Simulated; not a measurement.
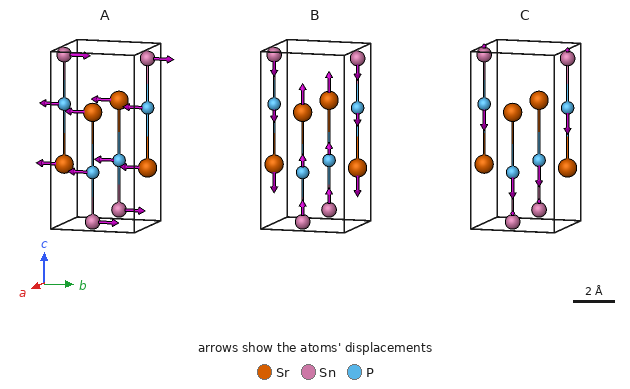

Modes of a crystal of SrSnP, space group P4/nmm (No. 129), at the zone centre (one member of each degenerate set). The purple arrows give the relative displacements of the atoms. Style: ball-and-stick. Shown: the cell of the calculation, slightly off an axis. Only the shorter bonds are drawn.

All numbers below come from DFT LDA, scalar-relativistic, plane waves, PAW.

The frequencies depend somewhat on the k-mesh and the smearing.

Which are infrared-active and which Raman-active?

Answer. A is E_u, infrared-active by symmetry (49 cm⁻¹). B is A₁g, Raman-active by symmetry (93 cm⁻¹). C is A₂u, infrared-active by symmetry (326 cm⁻¹). The crystal has a centre of inversion, so no mode is both. In a metal the free carriers screen the infrared response.

Limits of the set-up: layers or molecules are held without a dispersion correction, so any spacing between them is unreliable.

Timing: a run of the LDA phonon calculation behind this needed 4.9 min of wall time on 2 threads of Intel Xeon at 2.5 GHz (Skylake/Cascade Lake), with a peak memory of 1.7 GiB. The host was shared, so the time is rough. The program was a development build.
